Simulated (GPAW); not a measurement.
# KTaO3 (Pm-3m) in GPAW: convergence with smearing width (eV)

Aim: find how far smearing width (eV) must go before the results for KTaO3 settle, at PBE. This setting moves, with any that are tied to it; all else stays.

All numbers are computed with GPAW 26.7.0; they aren't measurements. Logs are shortened: lines on timing, memory, paths and dates and some standing lists are left out, and cuts for length are marked. The log counts tension as positive stress, the text compression.

### Step 1. Starting point

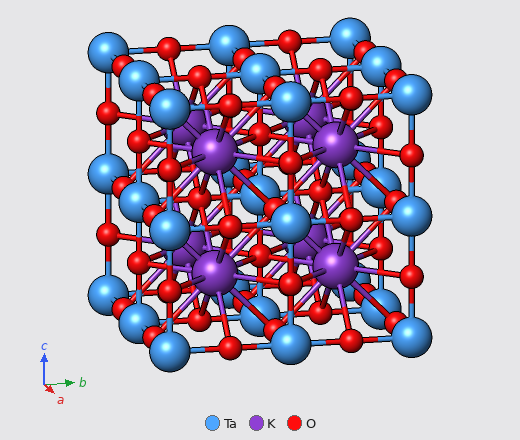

The structure, seen slightly off an axis (tantalum blue, potassium purple, oxygen red).

### Step 2. With smearing width (eV) 0.5

Input file run.py:

```python
from ase.dft.bandgap import bandgap
from ase.io import read, write
from ase.units import GPa
from gpaw import GPAW, PW

atoms = read('POSCAR')

calc = GPAW(mode=PW(800),
            xc='PBE',
            kpts={'size': (5, 5, 5), 'gamma': True},
            occupations={'name': 'fermi-dirac', 'width': 0.5},
            nbands=36,
            convergence={'density': 1e-05, 'energy': 1e-05},
            maxiter=100,
            txt='gpaw.txt')
atoms.calc = calc
energy = atoms.get_potential_energy()
forces = atoms.get_forces()
stress = atoms.get_stress()
calc.write('gs.gpw')
write('result.traj', atoms)
print(f'Energy: {energy:.6f} eV')
print('Forces (eV/A):')
print(forces.round(4))
print('Stress (GPa):', (stress / GPa).round(3))
print('Fermi level:', round(calc.get_fermi_level(), 4), 'eV')
print(f'Gap: {bandgap(calc)[0]:.4f} eV, direct: {bandgap(calc, direct=True)[0]:.4f} eV')
```

Input file POSCAR:

```
KTaO3
1.0
    3.9883000000      0.0000000000      0.0000000000
    0.0000000000      3.9883000000      0.0000000000
    0.0000000000      0.0000000000      3.9883000000
Ta K O
1 1 3
Direct
    0.0000000000      0.0000000000      0.0000000000
    0.5000000000      0.5000000000      0.5000000000
    0.0000000000      0.0000000000      0.5000000000
    0.0000000000      0.5000000000      0.0000000000
    0.5000000000      0.0000000000      0.0000000000
```

Potentials or basis: GPAW PAW data sets (gpaw-data 1.2.1), pw.

Started as:

```sh
$ OMP_NUM_THREADS=1 python run.py
```

It took 27 s on 1 thread of Arm Neoverse V1, shared host; peak memory 0.2 GiB.

Results:

* Free energy: -40.0174 eV
* Pressure: 6.8 GPa
* Band gap on the k mesh: 2.39 eV, indirect (least direct gap 2.89 eV)

### Step 3. With smearing width (eV) 0.3

run.py: that of step 2 with these lines changed.

```diff
@@ -10,3 +10,3 @@
             kpts={'size': (5, 5, 5), 'gamma': True},
-            occupations={'name': 'fermi-dirac', 'width': 0.5},
+            occupations={'name': 'fermi-dirac', 'width': 0.3},
             nbands=36,
```

POSCAR is that of step 2.

Potentials or basis: GPAW PAW data sets (gpaw-data 1.2.1), pw.

Started as:

```sh
$ OMP_NUM_THREADS=1 python run.py
```

Run time: 27 s. Hardware: 1 thread of Arm Neoverse V1, shared host; peak memory 0.2 GiB.

Results:

```yaml
Free_energy: -39.9466 eV
Pressure: 6.2 GPa
Band_gap_on_the_k_mesh: 2.31 eV, indirect (least direct gap 2.82 eV)
```

### Step 4. With smearing width (eV) 0.2

run.py: that of step 3 with these lines changed.

```diff
@@ -10,3 +10,3 @@
             kpts={'size': (5, 5, 5), 'gamma': True},
-            occupations={'name': 'fermi-dirac', 'width': 0.3},
+            occupations={'name': 'fermi-dirac', 'width': 0.2},
             nbands=36,
```

POSCAR is that of step 3.

Started as:

```sh
$ OMP_NUM_THREADS=1 python run.py
```

It took 26 s on 1 thread of Arm Neoverse V1, shared host; peak memory 0.2 GiB.

The run converged. Its results:

```
Free energy            : -39.9406 eV
Pressure               : 6.2 GPa
Band gap on the k mesh : 2.29 eV, indirect (least direct gap 2.81 eV)
```

### Step 5. With smearing width (eV) 0.15

run.py: that of step 4 with these lines changed.

```diff
@@ -10,3 +10,3 @@
             kpts={'size': (5, 5, 5), 'gamma': True},
-            occupations={'name': 'fermi-dirac', 'width': 0.2},
+            occupations={'name': 'fermi-dirac', 'width': 0.15},
             nbands=36,
```

POSCAR is that of step 4.

Started as:

```sh
$ OMP_NUM_THREADS=1 python run.py
```

Run time: 26 s. Hardware: 1 thread of Arm Neoverse V1, shared host; peak memory 0.2 GiB.

It converged, with:

```yaml
Free_energy: -39.9402 eV
Pressure: 6.2 GPa
Band_gap_on_the_k_mesh: 2.29 eV, indirect (least direct gap 2.81 eV)
```

### Step 6. With smearing width (eV) 0.1

run.py: that of step 5 with these lines changed.

```diff
@@ -10,3 +10,3 @@
             kpts={'size': (5, 5, 5), 'gamma': True},
-            occupations={'name': 'fermi-dirac', 'width': 0.15},
+            occupations={'name': 'fermi-dirac', 'width': 0.1},
             nbands=36,
```

POSCAR is that of step 5.

Potentials or basis: GPAW PAW data sets (gpaw-data 1.2.1), pw.

Started as:

```sh
$ OMP_NUM_THREADS=1 python run.py
```

Wall time 26 s (1 thread of Arm Neoverse V1, shared host); peak memory 0.2 GiB.

The run converged. Its results:

- Free energy: -39.9401 eV
- Pressure: 6.2 GPa
- Band gap on the k mesh: 2.29 eV, indirect (least direct gap 2.81 eV)

### Step 7. With smearing width (eV) 0.05

run.py: that of step 6 with these lines changed.

```diff
@@ -10,3 +10,3 @@
             kpts={'size': (5, 5, 5), 'gamma': True},
-            occupations={'name': 'fermi-dirac', 'width': 0.1},
+            occupations={'name': 'fermi-dirac', 'width': 0.05},
             nbands=36,
```

POSCAR is that of step 6.

Started as:

```sh
$ OMP_NUM_THREADS=1 python run.py
```

It took 26 s on 1 thread of Arm Neoverse V1, shared host; peak memory 0.2 GiB.

Results (log left out):

| Item | Value |
| --- | --- |
| Free energy | -39.9401 eV |
| Pressure | 6.2 GPa |
| Band gap on the k mesh | 2.29 eV, indirect (least direct gap 2.81 eV) |

### Step 8. With smearing width (eV) 0.025

run.py: that of step 7 with these lines changed.

```diff
@@ -10,3 +10,3 @@
             kpts={'size': (5, 5, 5), 'gamma': True},
-            occupations={'name': 'fermi-dirac', 'width': 0.05},
+            occupations={'name': 'fermi-dirac', 'width': 0.025},
             nbands=36,
```

POSCAR is that of step 7.

Started as:

```sh
$ OMP_NUM_THREADS=1 python run.py
```

Wall time 26 s (1 thread of Arm Neoverse V1, shared host); peak memory 0.2 GiB.

The run converged. Its results:

| Quantity | Value |
| --- | --- |
| Free energy | -39.9401 eV |
| Pressure | 6.2 GPa |
| Band gap on the k mesh | 2.29 eV, indirect (least direct gap 2.81 eV) |

### Step 9. With smearing width (eV) 0.01

run.py: that of step 8 with these lines changed.

```diff
@@ -10,3 +10,3 @@
             kpts={'size': (5, 5, 5), 'gamma': True},
-            occupations={'name': 'fermi-dirac', 'width': 0.025},
+            occupations={'name': 'fermi-dirac', 'width': 0.01},
             nbands=36,
```

POSCAR is that of step 8.

Potentials or basis: GPAW PAW data sets (gpaw-data 1.2.1), pw.

Started as:

```sh
$ OMP_NUM_THREADS=1 python run.py
```

gpaw.txt:

```text
__  _  _
 | _ |_)|_||  |
 |__||  | ||/\| - 26.7.0

Input parameters:
  mode=PW(ecut=800.0),
  convergence={'density': 1e-05, 'energy': 1e-05},
  kpts=MonkhorstPack(size=(5, 5, 5), gamma=True),
  maxiter=100,
  nbands=36,
  occupations=Occupations(name='fermi-dirac', width=0.01),
  xc=XC(name='PBE')

Diagonalizing LCAO Hamiltonian
Converting LCAO to pw mode
   .---------.
  /|         |
 * |         |
 | |         |
 | |   K     |
 O .---------.
 |O         /
 Ta---O----*

Atoms  # Å, Bohr magnetons
|   | symbol |        x |        y |        z |    initial magnetic moments |
|---|--------|----------|----------|----------|-----------------------------|
| 0 |     Ta | 0.000000 | 0.000000 | 0.000000 | ( 0.0000,  0.0000,  0.0000) |
| 1 |      K | 1.994150 | 1.994150 | 1.994150 | ( 0.0000,  0.0000,  0.0000) |
| 2 |      O | 0.000000 | 0.000000 | 1.994150 | ( 0.0000,  0.0000,  0.0000) |
| 3 |      O | 0.000000 | 1.994150 | 0.000000 | ( 0.0000,  0.0000,  0.0000) |
| 4 |      O | 1.994150 | 0.000000 | 0.000000 | ( 0.0000,  0.0000,  0.0000) |

Unit cell  # Å
| periodic |        x |        y |        z |  lengths |    angles |
|----------|----------|----------|----------|----------|-----------|
|      yes | 3.988300 | 0.000000 | 0.000000 | 3.988300 | 90.000000 |
|      yes | 0.000000 | 3.988300 | 0.000000 | 3.988300 | 90.000000 |
|      yes | 0.000000 | 0.000000 | 3.988300 | 3.988300 | 90.000000 |

Number of symmetries: 48
Symmetry operations  # r_c * U_cc + t_c -> r_c
|    | kind |            matrix            |
|----|------|------------------------------|
|  0 |  E   |  1, 0, 0,  0, 1, 0,  0, 0, 1 |
|  1 |  σ   |  1, 0, 0,  0, 1, 0,  0, 0,-1 |
|  2 |  σ   |  1, 0, 0,  0, 0, 1,  0, 1, 0 |
|  3 |  C4  |  1, 0, 0,  0, 0, 1,  0,-1, 0 |
|  4 |  C4  |  1, 0, 0,  0, 0,-1,  0, 1, 0 |
|  5 |  σ   |  1, 0, 0,  0, 0,-1,  0,-1, 0 |
|  6 |  σ   |  1, 0, 0,  0,-1, 0,  0, 0, 1 |
|  7 |  C2  |  1, 0, 0,  0,-1, 0,  0, 0,-1 |
|  8 |  σ   |  0, 1, 0,  1, 0, 0,  0, 0, 1 |
|  9 |  C2  |  0, 1, 0,  1, 0, 0,  0, 0,-1 |
| 10 |  C3  |  0, 1, 0,  0, 0, 1,  1, 0, 0 |
| 11 |  S6  |  0, 1, 0,  0, 0, 1, -1, 0, 0 |
| 12 |  S6  |  0, 1, 0,  0, 0,-1,  1, 0, 0 |
| 13 |  C3  |  0, 1, 0,  0, 0,-1, -1, 0, 0 |
| 14 |  C4  |  0, 1, 0, -1, 0, 0,  0, 0, 1 |
| 15 |  S4  |  0, 1, 0, -1, 0, 0,  0, 0,-1 |
| 16 |  C3  |  0, 0, 1,  1, 0, 0,  0, 1, 0 |
| 17 |  S6  |  0, 0, 1,  1, 0, 0,  0,-1, 0 |
| 18 |  σ   |  0, 0, 1,  0, 1, 0,  1, 0, 0 |
| 19 |  C4  |  0, 0, 1,  0, 1, 0, -1, 0, 0 |
| 20 |  C2  |  0, 0, 1,  0,-1, 0,  1, 0, 0 |
| 21 |  S4  |  0, 0, 1,  0,-1, 0, -1, 0, 0 |
| 22 |  S6  |  0, 0, 1, -1, 0, 0,  0, 1, 0 |
| 23 |  C3  |  0, 0, 1, -1, 0, 0,  0,-1, 0 |
| 24 |  S6  |  0, 0,-1,  1, 0, 0,  0, 1, 0 |
| 25 |  C3  |  0, 0,-1,  1, 0, 0,  0,-1, 0 |
| 26 |  C4  |  0, 0,-1,  0, 1, 0,  1, 0, 0 |
| 27 |  σ   |  0, 0,-1,  0, 1, 0, -1, 0, 0 |
| 28 |  S4  |  0, 0,-1,  0,-1, 0,  1, 0, 0 |
| 29 |  C2  |  0, 0,-1,  0,-1, 0, -1, 0, 0 |
| 30 |  C3  |  0, 0,-1, -1, 0, 0,  0, 1, 0 |
| 31 |  S6  |  0, 0,-1, -1, 0, 0,  0,-1, 0 |
| 32 |  C4  |  0,-1, 0,  1, 0, 0,  0, 0, 1 |
| 33 |  S4  |  0,-1, 0,  1, 0, 0,  0, 0,-1 |
| 34 |  S6  |  0,-1, 0,  0, 0, 1,  1, 0, 0 |
| 35 |  C3  |  0,-1, 0,  0, 0, 1, -1, 0, 0 |
| 36 |  C3  |  0,-1, 0,  0, 0,-1,  1, 0, 0 |
| 37 |  S6  |  0,-1, 0,  0, 0,-1, -1, 0, 0 |
| 38 |  σ   |  0,-1, 0, -1, 0, 0,  0, 0, 1 |
| 39 |  C2  |  0,-1, 0, -1, 0, 0,  0, 0,-1 |
| 40 |  σ   | -1, 0, 0,  0, 1, 0,  0, 0, 1 |
| 41 |  C2  | -1, 0, 0,  0, 1, 0,  0, 0,-1 |
| 42 |  C2  | -1, 0, 0,  0, 0, 1,  0, 1, 0 |
| 43 |  S4  | -1, 0, 0,  0, 0, 1,  0,-1, 0 |
| 44 |  S4  | -1, 0, 0,  0, 0,-1,  0, 1, 0 |
| 45 |  C2  | -1, 0, 0,  0, 0,-1,  0,-1, 0 |
| 46 |  C2  | -1, 0, 0,  0,-1, 0,  0, 0, 1 |
| 47 |  i   | -1, 0, 0,  0,-1, 0,  0, 0,-1 |

BZ-sampling:
  Number of BZ points: 125
  Number of IBZ points: 10

  Monkhorst-Pack size: [5, 5, 5]
  Monkhorst-Pack shift: [0, 0, 0]

K-points  # in reciprocal-cell coordinates
|   |                                coordinates |     weight |
|---|--------------------------------------------|------------|
| 0 | (  0.00000000,   0.00000000,   0.00000000) | 0.00800000 |
| 1 | (  0.20000000,   0.00000000,   0.00000000) | 0.04800000 |
| 2 | (  0.20000000,   0.20000000,   0.00000000) | 0.09600000 |
| 3 | (  0.20000000,   0.20000000,   0.20000000) | 0.06400000 |
| 4 | (  0.40000000,   0.00000000,   0.00000000) | 0.04800000 |
| 5 | (  0.40000000,   0.20000000,   0.00000000) | 0.19200000 |
| 6 | (  0.40000000,   0.20000000,   0.20000000) | 0.19200000 |
| 7 | (  0.40000000,   0.40000000,   0.00000000) | 0.09600000 |
| 8 | (  0.40000000,   0.40000000,   0.20000000) | 0.19200000 |
| 9 | (  0.40000000,   0.40000000,   0.40000000) | 0.06400000 |

Plane wave coefficients: 3282
Cutoff: 800.0 eV

Spin-components: 1 (collinear spins)
Bands:           36
Projectors:      26
Spin-degeneracy: 2
Datatype:        complex128

Parallelization:
  kpt:    1
  domain: 1
  band:   1

Density:
  Valence electrons: 40.0
  Components: 1
  Grid points: [27 27 27]
  Charge: 0.0  # |e|

Potential:
  Grid points: [27 27 27]

species:
  Ta:
    name:    Tantalum
    Z:       73.0
    valence: 13
    core:    60
    charge:  0.0  # [|e|]
    compensation charges:
      type: gauss
      rc: 0.42  # [Å]
      lmax: 2
    cutoffs:
      filter: 2.36  # [Å]
      core: 3.45  # [Å]
    projectors
    | kind |    occ | energy [eV] | rcut [Å] |
    |------|--------|-------------|----------|
    |   5s |  2.000 |     -72.790 |    1.365 |
    |   6s |  2.000 |      -5.429 |    1.365 |
    |   5p |  6.000 |     -39.427 |    1.349 |
    |   6p |  0.000 |      -1.396 |    1.349 |
    |   5d |  3.000 |      -3.603 |    1.307 |
    |    d |        |      23.609 |    1.307 |

    Using partial waves for Ta as LCAO basis

  K:
    name:    Potassium
    Z:       19.0
    valence: 9
    core:    10
    charge:  0.0  # [|e|]
    compensation charges:
      type: gauss
      rc: 0.35  # [Å]
      lmax: 2
    cutoffs:
      filter: 1.91  # [Å]
      core: 1.27  # [Å]
    projectors
    | kind |    occ | energy [eV] | rcut [Å] |
    |------|--------|-------------|----------|
    |   3s |  2.000 |     -35.338 |    1.122 |
    |   4s |  1.000 |      -2.319 |    1.122 |
    |   3p |  6.000 |     -18.813 |    1.106 |
    |    p |        |       8.398 |    1.106 |
    |    d |        |       0.000 |    0.937 |

    Using partial waves for K as LCAO basis

  O:
    name:    Oxygen
    Z:       8.0
    valence: 6
    core:    2
    charge:  0.0  # [|e|]
    compensation charges:
      type: gauss
      rc: 0.21  # [Å]
      lmax: 2
    cutoffs:
      filter: 1.17  # [Å]
      core: 0.83  # [Å]
    projectors
    | kind |    occ | energy [eV] | rcut [Å] |
    |------|--------|-------------|----------|
    |   2s |  2.000 |     -23.961 |    0.688 |
    |   2p |  4.000 |      -9.029 |    0.598 |
    |    s |        |       3.251 |    0.688 |
    |    p |        |      18.182 |    0.598 |
    |    d |        |       0.000 |    0.619 |

    Using partial waves for O as LCAO basis

Reference energy: -446677.251523  # eV

eigensolver:
  PPCG
  Converge bands: occupied
  niter=2

density mixing:
  MSR1-Mixer
  Pratt-step length: 0.05
  Maximum mixing coefficient: 0.75
  Old densities: 10
  SVD Regularization: 0.005
  Good broyden scale: 1.0
  Trust region scale: 1.0
  Backstep threshold: 4.0
  History deletion threshold: 6.0
  Fourier metric: weight=20.0, sigma=0.015

occupation numbers:
  Fermi-Dirac:
    width: 0.0100  # eV

poisson solver:
  ecut: 6400.0  # eV

xc functional:
  name: PBE with 2 nearest neighbor stencil

convergence criteria:
- Maximum integral of absolute [dens]ity change: 1e-05 electrons / valence electron
- Maximum [total energy] change in last 3 cyles: 1e-05 eV / valence electron
- Maximum integral of absolute [eigenst]ate change: 4e-08 eV^2 / valence electron
maximum number of iterations: 100

SCF iterations
|iter     | |      energy | eigst |  dens |
|---------|-|-------------|-------|-------|
|iter:   1| |  -45.518330 | +0.16 |       |
|iter:   2| |  -43.896486 | -1.66 | -0.87 |
|iter:   3| |  -39.951660 | -0.96 | -0.93 |
|iter:   4| |  -39.931693 | -2.85 | -1.54 |
|iter:   5| |  -39.940700 | -3.17 | -1.76 |
|iter:   6| |  -39.940040 | -4.62 | -2.70 |
|iter:   7| |  -39.940106 | -5.54 | -3.16 |
|iter:   8| |  -39.940114c| -6.92 | -3.72 |
|iter:   9| |  -39.940114c| -8.13c| -4.53 |
|iter:  10| |  -39.940114c| -8.03c| -5.16c|

Converged in 10 steps
Energy contributions relative to reference atoms: (reference = -446677.251523)

Energy contributions:
  Kinetic:          37.857575
  Coulomb:         -42.003986
  Zero:              0.086856
  External:          0.000000
  Xc:              -35.880559
  Entropy:          -0.000000
  Spinorbit:         0.000000
  ----------------------------
  Free energy:     -39.940114
  Extrapolated:    -39.940114

dipole moment: (-36.812405, -36.812405, -36.812405)  # |e|*Ang

Fermi level: 5.894
Eigenvalues  # (at kpt = [0.000, 0.000, 0.000])
| band index |      eig [eV] | occ [0-2] |
|------------|---------------|-----------|
|          0 |       -62.021 |     2.000 |
|        ... |               |           |
|         12 |         3.002 |     2.000 |
|         13 |         3.002 |     2.000 |
|         14 |         4.353 |     2.000 |
|         15 |         4.353 |     2.000 |
|         16 |         4.353 |     2.000 |
|         17 |         4.789 |     2.000 |
[... 8 lines left out ...]
|         26 |        13.486 |     0.000 |
|         27 |        13.486 |     0.000 |
|        ... |               |           |
|         35 |        25.199 |     0.000 |

Gap: 2.290 eV
Transition (v -> c):
  (s=0, k=9, n=19, [0.40, 0.40, 0.40]) -> (s=0, k=0, n=20, [0.00, 0.00, 0.00])
Direct/indirect transitions are different
Direct gap: 2.807 eV
Transition at: (s=0, k=0, n=19, [0.00, 0.00, 0.00])

Forces  # eV/Ang
|        x |        y |        z |
|----------|----------|----------|
| -0.00000 |  0.00000 |  0.00000 |  # Ta   0
|  0.00000 |  0.00000 |  0.00000 |  # K    1
|  0.00000 |  0.00000 | -0.00000 |  # O    2
|  0.00000 | -0.00000 |  0.00000 |  # O    3
| -0.00000 |  0.00000 |  0.00000 |  # O    4

Stress tensor  # eV/Ang^3
|         x |         y |         z |
|-----------|-----------|-----------|
| -0.038412 | -0.000000 |  0.000000 |
| -0.000000 | -0.038412 |  0.000000 |
|  0.000000 |  0.000000 | -0.038412 |

# Writing to gs.gpw (mode='')
```

Run time: 26 s. Hardware: 1 thread of Arm Neoverse V1, shared host; peak memory 0.2 GiB.

Results:

```
Free energy            : -39.9401 eV
Pressure               : 6.2 GPa
Band gap on the k mesh : 2.29 eV, indirect (least direct gap 2.81 eV)
```

### Step 10. Summary

```tsv
smearing width (eV)	energy less the tightest run, at zero smearing (meV/atom)	pressure (GPa)	gap on the mesh (eV)	SCF cycles	CPU time (s)	peak memory (GiB)
0.5	17.54	6.85	2.385	10	27	0.2
0.3	2.30	6.23	2.305	10	27	0.2
0.2	0.26	6.16	2.292	10	26	0.2
0.15	0.03	6.16	2.291	10	26	0.2
0.1	0.00	6.15	2.290	10	26	0.2
0.05	0.00	6.15	2.290	10	26	0.2
0.025	0.00	6.15	2.290	10	26	0.2
0.01	0.00	6.15	2.290	10	26	0.2
```

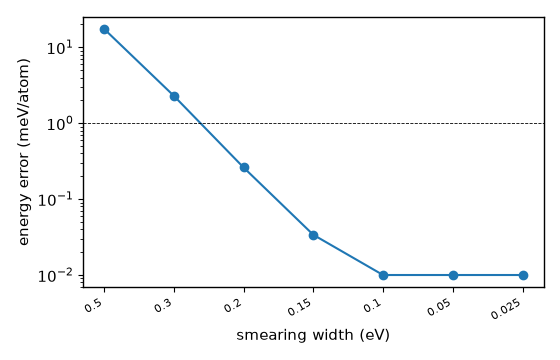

Size of the energy error against the tightest run, which is left out; errors under 0.01 meV/atom are drawn at 0.01, and the dashed line marks 1 meV/atom.

Against the tightest run, the energy stays within 1 meV/atom from 0.2 on; the pressure stays within 0.1 GPa from 0.3 on; the gap on the mesh stays within 0.01 eV from 0.2 on. The tightest run that finished is the yardstick and may itself not be fully converged.

Caveats: spin-orbit coupling is left out, which moves the levels of the heavy elements; an odd mesh through Γ misses points on the zone boundary, where band edges often lie.
